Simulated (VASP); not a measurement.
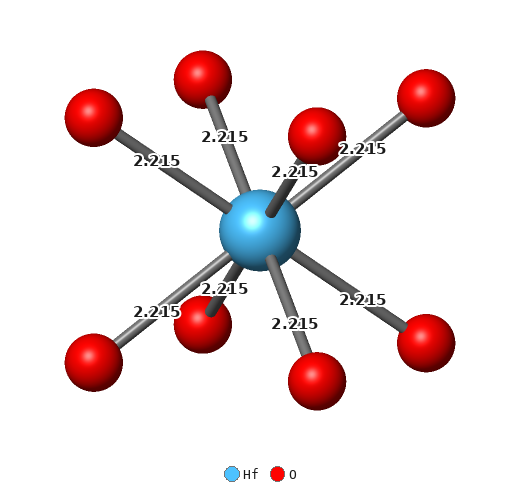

The surroundings of site Hf1 (at 0.000, 0.000, 0.000) in HfO₂ (Fm-3m), with bond lengths in Å.

The cell is taken from an entry of the Crystallography Open Database, as set up for an electronic-structure calculation.

```
CELL_PARAMETERS angstrom
5.11500 0.00000 0.00000
0.00000 5.11500 0.00000
0.00000 0.00000 5.11500
ATOMIC_POSITIONS crystal
Hf 0.00000 0.00000 0.00000
O 0.25000 0.25000 0.75000
O 0.25000 0.75000 0.75000
Hf 0.00000 0.50000 0.50000
O 0.25000 0.75000 0.25000
O 0.25000 0.25000 0.25000
Hf 0.50000 0.00000 0.50000
O 0.75000 0.25000 0.25000
O 0.75000 0.75000 0.25000
Hf 0.50000 0.50000 0.00000
O 0.75000 0.75000 0.75000
O 0.75000 0.25000 0.75000
```

Bond valence s = exp((R0 − d)/b), R0 fitted to published crystal structures with b = 0.37 Å; R0 in Å: Hf4+–O 1.921.

Question: Calculate the bond-valence sum of Hf1 from the bonds drawn.

Answer: 8 × 0.452 = 3.61 v.u., against a formal valence of 4: underbonded (bonds long for this ion) by 0.39.

Question: And over the whole structure?

Answer:
| site | x, y, z | formal valence | bond-valence sum | difference |
| --- | --- | --- | --- | --- |
| Hf1 | 0.000, 0.000, 0.000 | +4 | 3.66 | -0.34 |
| O1 | 0.250, 0.250, 0.750 | −2 | 1.83 | -0.17 |

These sums include all anions within 5 Å. The global instability index (root mean square of the differences over all atoms) is 0.24 v.u.: above 0.2, which by the usual rule of thumb marks a strained structure, or a parameter that doesn't suit the bond. The cell was not relaxed for this table, and a volume that is off by a few per cent shifts all sums together.

Cost: the PBE single point behind this (3 atoms in its input) took 13 s of wall time on one MPI rank of Intel Xeon 6975P-C (Granite Rapids). The command was `mpirun -np 1 vasp_std > vasp.out`. The host was shared with other jobs.
